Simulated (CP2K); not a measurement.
## Energy of Cu3N along an even scaling of the cell

System: Cu3N (Pm-3m, 4 atoms in the cell).
Method: Kohn-Sham DFT of a periodic cell, PBEsol, GTH-PBE with UZH-TZVP basis, no spin polarisation (CP2K 2026.2).

The 6 runs differ only in the geometry, by an even scaling of the cell at fixed fractional positions. The structure derives from an entry of the Crystallography Open Database.

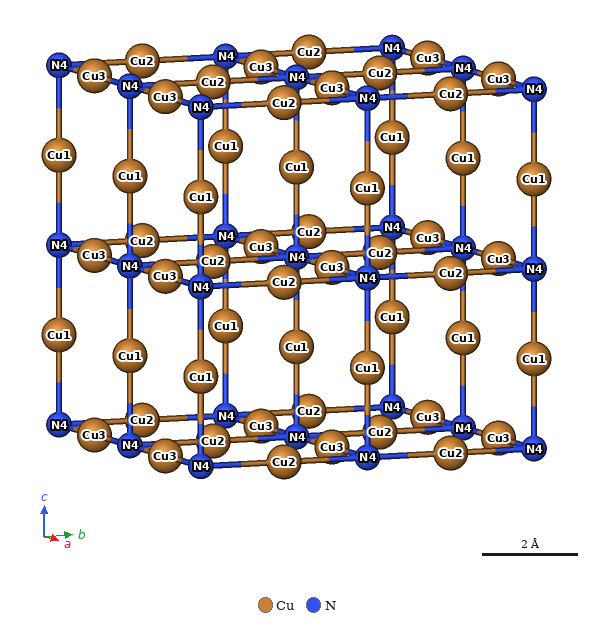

Figure 1. The structure of run 4 (ball-and-stick view of the cell of the calculation, repeated 2 × 2 × 2, seen slightly off an axis; atoms are numbered from 1 in the order of the input).

**Input of run 4**
```
&GLOBAL
  PROJECT cu3n_eos
  RUN_TYPE ENERGY_FORCE
  PRINT_LEVEL LOW
&END GLOBAL
&FORCE_EVAL
  METHOD QS
  STRESS_TENSOR ANALYTICAL
  &DFT
    BASIS_SET_FILE_NAME BASIS_MOLOPT_UZH
    POTENTIAL_FILE_NAME POTENTIAL_UZH
    WFN_RESTART_FILE_NAME previous-RESTART.kp
    &MGRID
      CUTOFF 450
      REL_CUTOFF 60
      NGRIDS 5
    &END MGRID
    &QS
      METHOD GPW
      EPS_DEFAULT 1.0E-10
    &END QS
    &KPOINTS
      SCHEME MONKHORST-PACK 7 7 7
      GAMMA_CENTERED T
      SYMMETRY T
      SYMMETRY_BACKEND SPGLIB
    &END KPOINTS
    &SCF
      SCF_GUESS RESTART
      EPS_SCF 1.0E-6
      MAX_SCF 100
      ADDED_MOS 23
      CHOLESKY OFF
      EPS_EIGVAL 1.0E-7
      &DIAGONALIZATION ON
        ALGORITHM STANDARD
      &END DIAGONALIZATION
      &MIXING ON
        METHOD BROYDEN_MIXING
        ALPHA 0.4
        BETA 1.5
        NBUFFER 8
      &END MIXING
      &SMEAR ON
        METHOD FERMI_DIRAC
        ELECTRONIC_TEMPERATURE 580.23
      &END SMEAR
    &END SCF
    &XC
      &XC_FUNCTIONAL
        &GGA_X_PBE_SOL
        &END GGA_X_PBE_SOL
        &GGA_C_PBE_SOL
        &END GGA_C_PBE_SOL
      &END XC_FUNCTIONAL
    &END XC
    &PRINT
      &KPOINTS ON
      &END KPOINTS
      &MULLIKEN ON
      &END MULLIKEN
      &MO ON
        ENERGIES T
        OCCUPATION_NUMBERS T
        &EACH
          QS_SCF 0
        &END EACH
        ADD_LAST NUMERIC
      &END MO
    &END PRINT
  &END DFT
  &SUBSYS
    &CELL
      ABC 3.8322126553 3.8322126553 3.8322126553
      ALPHA_BETA_GAMMA 90.0000000000 90.0000000000 90.0000000000
      PERIODIC XYZ
    &END CELL
    &COORD
      Cu  0.0000000000 0.0000000000 1.9161063277
      Cu  0.0000000000 1.9161063277 0.0000000000
      Cu  1.9161063277 0.0000000000 0.0000000000
      N   0.0000000000 0.0000000000 0.0000000000
    &END COORD
    &KIND Cu
      BASIS_SET TZVP-MOLOPT-PBE-GTH-q11
      POTENTIAL GTH-PBE-q11
    &END KIND
    &KIND N
      BASIS_SET TZVP-MOLOPT-PBE-GTH-q5
      POTENTIAL GTH-PBE-q5
    &END KIND
    &PRINT
      &ATOMIC_COORDINATES ON
      &END ATOMIC_COORDINATES
      &CELL ON
      &END CELL
      &SYMMETRY ON
      &END SYMMETRY
    &END PRINT
  &END SUBSYS
  &PRINT
    &FORCES ON
    &END FORCES
    &STRESS_TENSOR ON
    &END STRESS_TENSOR
  &END PRINT
&END FORCE_EVAL
```

Command:
```bash
OMP_NUM_THREADS=1 mpirun -n 4 cp2k.psmp -i cu3n_eos.inp -o cu3n_eos.out
```

Run 2 differs from it as follows:
```diff
-      ABC 3.8322126553 3.8322126553 3.8322126553
+      ABC 3.7555477468 3.7555477468 3.7555477468
-      Cu  0.0000000000 0.0000000000 1.9161063277
-      Cu  0.0000000000 1.9161063277 0.0000000000
-      Cu  1.9161063277 0.0000000000 0.0000000000
+      Cu  0.0000000000 0.0000000000 1.8777738734
+      Cu  0.0000000000 1.8777738734 0.0000000000
+      Cu  1.8777738734 0.0000000000 0.0000000000
```

**Results, with one run withheld**

| run | volume per atom (Å³) | free energy per atom, from the lowest run given (meV) | pressure (GPa) | gap on the mesh (eV) |
| --- | --- | --- | --- | --- |
| 1 | 12.966 | 12.69 | 7.05 | 0.87 |
| 2 | 13.242 | ? | ? | ? |
| 3 | 13.518 | 0.00 | 0.65 | 0.93 |
| 4 | 14.070 | 6.69 | −4.35 | 0.99 |
| 5 | 14.346 | 16.01 | −6.44 | 1.01 |
| 6 | 14.622 | 28.74 | −8.31 | 1.04 |

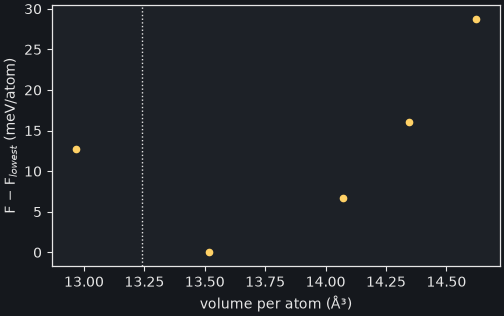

Figure 2. Free energy per atom of the runs given; the dotted line marks run 2.

What should run 2 give?

A cubic polynomial in V^(−2/3) (the Birch–Murnaghan form), fitted to the 5 runs given, misses them by under 0.01 meV per atom. With x = V^(−2/3) − 0.17312 Å⁻², it reads F = 2.519 − 2085.3 x + 4.0788e+05 x² + 8.4844e+05 x³ (meV per atom). At run 2 it gives 3.63 meV per atom, and the run itself gives 3.47. The slope of the fit gives a pressure −dF/dV of 3.62 GPa there, and the run prints 3.72 GPa. The two needn't agree exactly: the fit is approximate, and the printed stress carries an error of its own. The fit has its minimum at 13.583 Å³ per atom, where V d²F/dV² gives 134 GPa: the bulk modulus at this level, since symmetry fixes the shape and the positions. The gap on the mesh goes, without turning, from 0.87 eV in run 1 to 1.04 eV in run 6; run 2 has 0.90 eV. These are gaps of this functional on this mesh, which can miss the band edges; they aren't the measured gap.

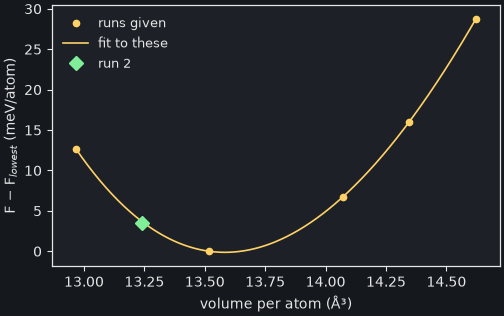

Figure 3. The fit and the withheld run.

**Some lines of the output (run 2)**
```
[...]
 CELL| Volume [angstrom^3]:                                            52.968767
 CELL_REF| Volume [angstrom^3]:                                        52.968767
                        Smear method:                                FERMI_DIRAC
  Step     Update method      Time    Convergence         Total energy    Change
  Fermi energy:                                                 0.18330600556122
  Total energy:                                              -152.90187554551835
  Total energy (extrapolated to T->0):                       -152.90187520844719
 MO| E(Fermi):            0.183306 a.u.          4.988010 eV
```

Time and hardware: 6 timed runs behind this (PBEsol single point; inputs of 4 atoms) took 60 s to 1.7 min of wall time each (median 70 s), on 4 MPI ranks of Arm Neoverse V1. The hosts were shared with other jobs, which can slow a run.
